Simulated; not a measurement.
# Geometry relaxation, with input and output: Hf$_{6}$Si$_{6}$SeO$_{23}$ (part 2 of 4)

The same run, continued: Hf$_{6}$Si$_{6}$SeO$_{23}$ (defect cell, 36 atoms in the cell); DFT PBE, scalar-relativistic, plane waves, PAW, no spin polarisation; cutoff 420 eV, 2×2×2 k-mesh, Gaussian smearing of 0.02 eV. The structure derives from a Materials Project entry. It belongs to a series of runs on one base structure; here: Se_O, charge +0, atoms relaxed at the host's cell.

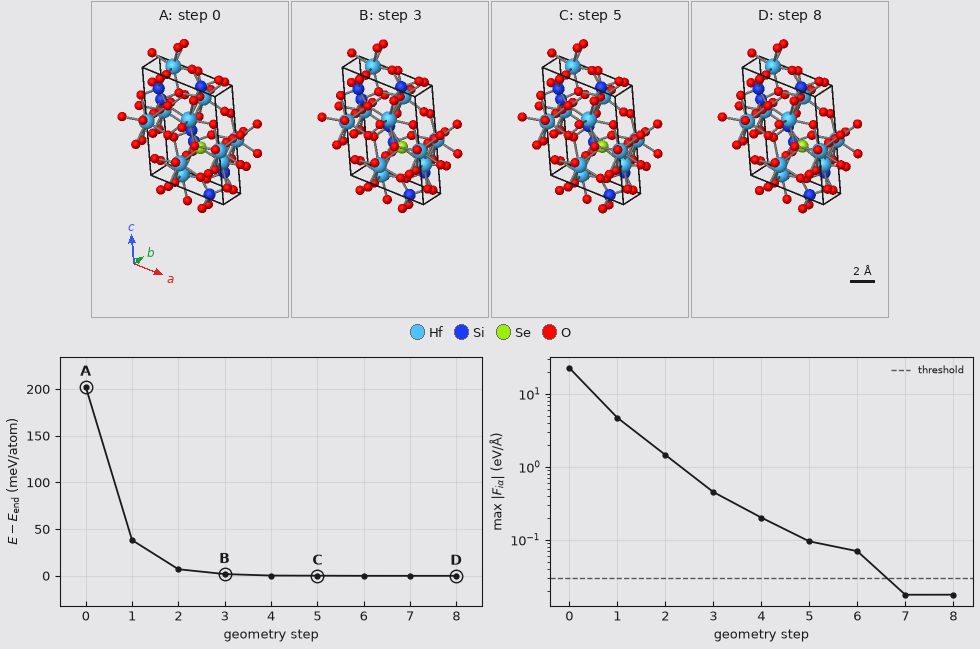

**Figure 1.** Frames of the relaxation (ball-and-stick view of the cell of the calculation (origin shifted), with bonded neighbours outside it, seen slightly off an axis) above the curves, on which the letters mark them (the first geometry is step 0 here and step 1 in the log).

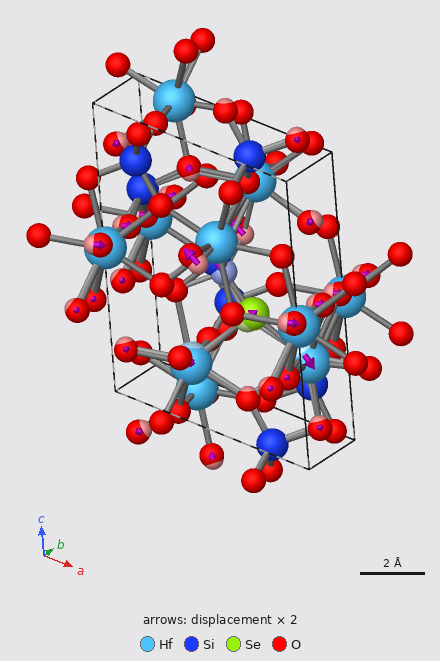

**Figure 2.** Start (faint) and end (solid) with the displacements as pink arrows, magnified 2 times (ball-and-stick view of the cell of the calculation (origin shifted), with bonded neighbours outside it, seen slightly off an axis). The energy falls by 202 meV per atom in 8 geometry steps. Largest force component: 23 eV/Å at the start, 0.018 eV/Å at the end. The atom that moves furthest is Si12 (0.47 Å). Largest moves by element: Si 0.47 Å, O 0.36 Å, Hf 0.29 Å, Se 0.21 Å. The lattice vectors keep their values. Among the contacts that change: Si12–Se13 1.638 → 2.076 Å, Hf3–Se13 2.276 → 2.576 Å, Hf6–Se13 2.139 → 2.354 Å, Hf6–O24 2.139 → 1.933 Å. Among the angles that change: Hf3–O24–Si12 99.1° → 116.6°, Hf6–Se13–Si12 149.5° → 164.8°, Hf6–O24–Si12 149.5° → 137.4°. (Atoms are counted from 1 in the order of the input.)

```
SCF converged after 2 iterations
Free energy (F): -116711.652268 eV
Harris-Foulkes:  -116711.652268 eV  (|F-HF|=1.06e-8)
Internal energy: -116711.652268 eV  (E = F + TS)
E sigma→0 (E₀):  -116711.652268 eV
Fermi energy:    13.427599 eV
--- Per-component energies (eV) ---
  E_band       = -915.517066
  E_kinetic    = 7002.073682
  E_local      = -49776.015439  (includes V_loc(G=0)·N_el)
  E_nonlocal   = -6804.302695
  E_hartree    = 22449.342826
  E_xc         = -3950.768883
  E_vxc        = -4166.439643  (∫ρ·V_xc dr)
  E_paw        = -50194.031110  (= ΣΔE_a)
  E_vpaw       = 7930.429784  (= ΣTr[D̂ρ^β])
  E_aug_tail   = 0.057121  (compensation charges beyond the density's cutoff)
  E_ewald      = -35438.007770
  E_smearing   = -0.000000  (= −TS)
  E_closure    = -0.000000  (closes the sum)
  Σ components = -116711.652268   (vs F -116711.652268, Δ=0.00e0)
--- Forces (eV/Å), atoms counted from 1 ---
  atom   1  Hf    -0.00000000     0.00443880     0.00171232
  atom   2  Hf    -0.00000000    -0.00654716    -0.00698934
  atom   3  Hf    -0.00000000     0.00411332    -0.00211446
  atom   4  Hf     0.00000000    -0.00410990     0.00524419
  atom   5  Hf     0.00000000     0.00283818    -0.00132325
  atom   6  Hf     0.00000000    -0.00809103    -0.00075795
  atom   7  Si     0.00000000     0.01301107     0.01765456
  atom   8  Si    -0.00000000    -0.00467856    -0.00222261
  atom   9  Si    -0.00000000     0.00096179     0.00192465
  atom  10  Si     0.00000000     0.00101773     0.00207767
  atom  11  Si     0.00000000    -0.00065078    -0.00180871
  atom  12  Si     0.00000000     0.00696624     0.00909968
  atom  13  Se    -0.00000000    -0.00205704    -0.00423731
  atom  14  O     -0.00000000    -0.00132396    -0.00319709
  atom  15  O      0.00000000    -0.00071332     0.00182757
  atom  16  O     -0.00007883    -0.00344558    -0.00048788
  atom  17  O      0.00087169     0.00024431    -0.00013478
  atom  18  O     -0.00207128    -0.00107832    -0.00053189
  atom  19  O      0.00007883    -0.00344558    -0.00048788
  atom  20  O     -0.00087169     0.00024431    -0.00013478
  atom  21  O      0.00207128    -0.00107832    -0.00053189
  atom  22  O     -0.00000000     0.00118345    -0.00153159
  atom  23  O      0.00000000     0.00104353     0.00062798
  atom  24  O     -0.00000000     0.00041684    -0.00801225
  atom  25  O     -0.00273823    -0.00148525     0.00351043
  atom  26  O     -0.00165099     0.00136051    -0.00126677
  atom  27  O      0.00194603     0.00071380     0.00102419
  atom  28  O      0.00000000    -0.00212299    -0.00114367
  atom  29  O     -0.00000000     0.00152901    -0.00489717
  atom  30  O     -0.00000000    -0.00205639    -0.00125599
  atom  31  O      0.00000000     0.00106795     0.00081201
  atom  32  O     -0.00000000     0.00087044    -0.00503408
  atom  33  O     -0.00000000     0.00025330    -0.00065069
  atom  34  O      0.00165099     0.00136051    -0.00126677
  atom  35  O     -0.00194603     0.00071380     0.00102419
  atom  36  O      0.00273823    -0.00148525     0.00351043
  max |Σ_I F_I| component: 3.11e-5 eV/Å
--- Band table (eV; the first three rows and the last of 6) ---
  k-point 0: bands = ["-50.3973", "-50.3024", "-50.2573", "-50.2323", "-50.1837", "-49.9645", "-34.2590", "-34.2151", "-34.1668", "-34.1033", "-34.1023", "-19.1794", "-19.1485", "-19.1187", "-19.0938", "-19.0701", "-19.0559", "-19.0380", "-19.0285", "-18.9970", "-18.9762", "-18.9525", "-18.9302", "-18.9035", "-18.8771", "-18.8641", "-18.8400", "-18.7833", "-18.7014", "-8.9945", "-8.3735", "-8.3438", "-8.2688", "-8.0334", "-7.8928", "-7.8152", "-7.6481", "-7.2954", "-7.1628", "-6.9925",
      "-6.9582", "-6.8112", "-6.7639", "-6.6842", "-6.6465", "-6.5994", "-6.5640", "-6.5626", "-6.4675", "-6.4393", "-6.3417", "-6.1780", "-0.8904", "-0.2905", "-0.2881", "-0.2795", "-0.2757", "-0.2712", "-0.2679", "-0.2635", "-0.2049", "-0.1953", "-0.1897", "-0.1854", "-0.1834", "-0.1737", "-0.1729", "-0.1513", "-0.1497", "-0.1420", "-0.1392", "-0.1316", "-0.1225", "-0.1175", "-0.1162", "-0.1070", "-0.1033", "-0.0996", "-0.0986", "-0.0890",
      "-0.0871", "-0.0843", "-0.0771", "-0.0721", "-0.0597", "-0.0576", "-0.0353", "-0.0262", "0.1599", "0.1762", "0.1796", "0.1878", "0.1981", "0.2059", "0.2372", "2.3859", "2.7485", "2.9322", "3.9169", "4.1402", "4.1783", "4.3250", "4.4157", "4.5081", "4.6444", "4.8235", "4.8430", "4.8699", "5.5455", "5.6962", "5.7655", "5.9063", "5.9308", "5.9693", "6.0500", "6.3571", "6.3781", "6.4980", "6.5064", "6.7466",
      "6.7593", "6.9173", "6.9642", "7.0334", "7.0856", "7.1184", "7.2056", "7.3450", "7.4091", "7.5496", "7.6209", "7.6610", "7.6672", "7.7709", "7.8075", "7.8126", "7.8585", "7.9379", "7.9588", "8.0625", "8.1178", "8.3134", "8.4891", "8.5630", "8.7478", "8.7985", "8.8381", "8.9601", "9.0073", "9.0684", "9.0793", "9.1396", "9.2818", "9.3086", "9.3177", "9.4120", "9.5073", "9.5291", "9.5648", "9.6433",
      "9.6977", "9.7218", "9.9088", "10.0746", "10.1156", "11.1661", "11.5093", "15.8112", "15.9099", "15.9643", "15.9997", "16.0648", "16.0738", "16.2626", "16.2834", "16.2913", "16.3809", "16.4870", "16.5926", "16.6223", "16.7004", "16.8245", "16.8274", "16.9591", "17.2275", "17.2822", "17.3806", "17.3977", "17.5526", "17.5992", "17.9571", "17.9935", "18.0429", "18.0899", "18.3606", "18.4742", "18.7048", "18.9205", "19.3311", "19.3329",
      "19.5338", "19.7043", "19.7761"]
  k-point 1: bands = ["-50.3973", "-50.3024", "-50.2573", "-50.2323", "-50.1837", "-49.9645", "-34.2590", "-34.2151", "-34.1668", "-34.1033", "-34.1023", "-19.1794", "-19.1485", "-19.1187", "-19.0938", "-19.0701", "-19.0559", "-19.0378", "-19.0286", "-18.9970", "-18.9762", "-18.9525", "-18.9302", "-18.9036", "-18.8773", "-18.8640", "-18.8400", "-18.7834", "-18.7014", "-8.7944", "-8.6581", "-8.4478", "-8.3412", "-8.0403", "-7.8457", "-7.6287", "-7.3928", "-7.2552", "-7.1955", "-7.1128",
      "-6.9924", "-6.8565", "-6.7969", "-6.6840", "-6.6466", "-6.5967", "-6.5658", "-6.5657", "-6.4676", "-6.4392", "-6.3416", "-6.1779", "-0.8982", "-0.2904", "-0.2881", "-0.2794", "-0.2756", "-0.2712", "-0.2681", "-0.2635", "-0.2049", "-0.1952", "-0.1897", "-0.1856", "-0.1834", "-0.1737", "-0.1729", "-0.1513", "-0.1498", "-0.1421", "-0.1393", "-0.1315", "-0.1224", "-0.1175", "-0.1161", "-0.1071", "-0.1038", "-0.0998", "-0.0986", "-0.0890",
      "-0.0871", "-0.0847", "-0.0772", "-0.0720", "-0.0597", "-0.0577", "-0.0353", "-0.0267", "0.1593", "0.1761", "0.1794", "0.1877", "0.1980", "0.2059", "0.2364", "2.8892", "2.9416", "3.1980", "3.2734", "3.3215", "3.5569", "4.3996", "4.4773", "4.8822", "4.9569", "5.0944", "5.1472", "5.2834", "5.3722", "5.3833", "5.4512", "5.4878", "5.5502", "6.2739", "6.3101", "6.3598", "6.5668", "6.6271", "6.7057", "6.8184",
      "6.8533", "6.9064", "6.9405", "7.0723", "7.1124", "7.1397", "7.1969", "7.3305", "7.3551", "7.5128", "7.5349", "7.6310", "7.6896", "7.7138", "7.8262", "7.8372", "7.8845", "7.9847", "8.1883", "8.3175", "8.3190", "8.4208", "8.4914", "8.5770", "8.5835", "8.6848", "8.7526", "8.8155", "8.8753", "8.9189", "9.1151", "9.1247", "9.1542", "9.2324", "9.2566", "9.3190", "9.3723", "9.3992", "9.5389", "9.6622",
      "9.7333", "9.9037", "9.9673", "10.0110", "10.0862", "11.1243", "11.5099", "15.8400", "15.9117", "15.9767", "16.0941", "16.1599", "16.1835", "16.2855", "16.3174", "16.3729", "16.4328", "16.5119", "16.5575", "16.6796", "16.7941", "16.8510", "16.9032", "16.9140", "17.1693", "17.2857", "17.5021", "17.5068", "17.7162", "17.8165", "17.8693", "18.0330", "18.0720", "18.1735", "18.2336", "18.3702", "18.5175", "18.5416", "18.7392", "19.2889",
      "19.6190", "19.6414", "19.6646"]
  k-point 2: bands = ["-50.3972", "-50.3024", "-50.2573", "-50.2323", "-50.1837", "-49.9645", "-34.2590", "-34.2151", "-34.1668", "-34.1033", "-34.1023", "-19.1674", "-19.1483", "-19.1343", "-19.0951", "-19.0708", "-19.0356", "-19.0154", "-19.0144", "-19.0025", "-18.9884", "-18.9540", "-18.9516", "-18.8830", "-18.8812", "-18.8707", "-18.8632", "-18.7774", "-18.7110", "-8.6447", "-8.5760", "-8.2840", "-8.1919", "-8.0298", "-7.8674", "-7.6009", "-7.4302", "-7.2575", "-7.1299", "-7.1019",
      "-7.0192", "-6.8889", "-6.8582", "-6.8006", "-6.7821", "-6.6763", "-6.6616", "-6.6271", "-6.5608", "-6.4662", "-6.3939", "-6.3513", "-0.8949", "-0.2972", "-0.2890", "-0.2794", "-0.2754", "-0.2719", "-0.2678", "-0.2656", "-0.2041", "-0.1951", "-0.1942", "-0.1845", "-0.1813", "-0.1813", "-0.1732", "-0.1607", "-0.1501", "-0.1410", "-0.1387", "-0.1329", "-0.1214", "-0.1203", "-0.1186", "-0.1135", "-0.1032", "-0.1000", "-0.0976", "-0.0946",
      "-0.0874", "-0.0846", "-0.0818", "-0.0709", "-0.0592", "-0.0575", "-0.0410", "-0.0231", "0.1602", "0.1646", "0.1830", "0.1880", "0.1966", "0.1995", "0.2371", "2.9224", "3.1743", "3.2651", "3.8965", "4.1387", "4.3229", "4.7798", "4.8264", "5.0184", "5.0799", "5.0925", "5.1416", "5.2069", "5.2405", "5.5278", "5.5720", "5.7315", "5.8023", "5.8457", "5.9081", "6.0095", "6.1471", "6.4246", "6.5686", "6.6339",
      "6.7033", "6.7281", "6.9238", "6.9530", "7.0816", "7.1254", "7.1885", "7.2254", "7.3426", "7.4143", "7.4411", "7.5130", "7.5916", "7.7107", "7.8039", "7.8136", "7.9008", "7.9678", "8.0583", "8.0754", "8.1098", "8.1733", "8.4321", "8.4678", "8.5876", "8.6542", "8.7653", "8.7872", "8.8982", "8.9831", "9.0183", "9.0475", "9.1688", "9.2293", "9.2451", "9.2926", "9.3334", "9.4022", "9.5184", "9.5552",
      "9.6447", "9.6763", "9.7931", "9.8454", "10.0941", "11.1788", "11.2197", "15.6445", "15.7367", "15.7586", "15.7732", "15.8779", "15.9055", "16.0358", "16.1345", "16.4932", "16.5282", "16.6641", "16.6874", "16.8260", "16.9038", "16.9474", "17.0104", "17.1187", "17.3331", "17.4893", "17.5735", "17.6796", "17.7540", "17.8158", "17.8988", "18.0194", "18.2200", "18.3537", "18.7392", "18.9440", "19.0410", "19.1069", "19.3072", "19.3548",
      "19.4694", "19.6583", "19.8008"]
  k-point 5: bands = ["-50.3972", "-50.3024", "-50.2571", "-50.2325", "-50.1837", "-49.9645", "-34.2590", "-34.2151", "-34.1668", "-34.1033", "-34.1023", "-19.1701", "-19.1488", "-19.1262", "-19.0672", "-19.0562", "-19.0280", "-19.0127", "-19.0063", "-18.9898", "-18.9876", "-18.9528", "-18.9485", "-18.9459", "-18.9272", "-18.8688", "-18.8600", "-18.7629", "-18.7110", "-8.4899", "-8.3511", "-8.2172", "-8.1395", "-8.0775", "-7.8005", "-7.6177", "-7.3911", "-7.2678", "-7.1290", "-7.1023",
      "-7.0354", "-6.9514", "-6.8566", "-6.8423", "-6.8213", "-6.8147", "-6.7480", "-6.6645", "-6.6321", "-6.6046", "-6.5295", "-6.3907", "-1.0957", "-0.2968", "-0.2893", "-0.2862", "-0.2770", "-0.2719", "-0.2693", "-0.2677", "-0.2063", "-0.1975", "-0.1947", "-0.1844", "-0.1821", "-0.1811", "-0.1782", "-0.1600", "-0.1592", "-0.1440", "-0.1364", "-0.1329", "-0.1223", "-0.1218", "-0.1197", "-0.1124", "-0.1066", "-0.0996", "-0.0977", "-0.0952",
      "-0.0910", "-0.0856", "-0.0841", "-0.0788", "-0.0591", "-0.0551", "-0.0409", "-0.0273", "0.1598", "0.1650", "0.1802", "0.1968", "0.1996", "0.1999", "0.2134", "3.7930", "4.0055", "4.0731", "4.0993", "4.1221", "4.3086", "4.8775", "5.1811", "5.2124", "5.2447", "5.2683", "5.3419", "5.3606", "5.4029", "5.4953", "5.5603", "5.6189", "5.6275", "5.6749", "5.7207", "5.8701", "5.9535", "6.0012", "6.0819", "6.3815",
      "6.4758", "6.5587", "6.6369", "6.7620", "6.9537", "7.1230", "7.2270", "7.2746", "7.3288", "7.3838", "7.4508", "7.5300", "7.5662", "7.6408", "7.7442", "7.8280", "7.9614", "7.9940", "8.0285", "8.1115", "8.1849", "8.2711", "8.3710", "8.4977", "8.5642", "8.6064", "8.6346", "8.8002", "8.8262", "8.8821", "8.9411", "8.9717", "9.0275", "9.0873", "9.1164", "9.1571", "9.2402", "9.3251", "9.4085", "9.4647",
      "9.5745", "9.6299", "9.6668", "9.7657", "9.8139", "10.9862", "11.3412", "15.2914", "15.3053", "15.4365", "15.4792", "15.5951", "15.6917", "16.3039", "16.3558", "16.4958", "16.5809", "16.6491", "16.7053", "16.7572", "16.8677", "16.9834", "17.0254", "17.1643", "17.2820", "17.4974", "17.8945", "17.9918", "18.1074", "18.2084", "18.2824", "18.5495", "18.7895", "18.8544", "18.9062", "19.0371", "19.2424", "19.3311", "19.3823", "19.5683",
      "19.6977", "19.7764", "19.8399"]
```

Cost: the PBE relaxation behind this (36 atoms in its input) took 58 s (wall time) on 8 threads of Arm Neoverse V1, with a peak memory of 2.3 GiB. Launch command: `dft run input.yaml --threads 8 --pin off --max-ram 16384MiB --backend cpu --events-out ev --progress --plain --runs-dir out`. The machine was shared, and the program was a development build.
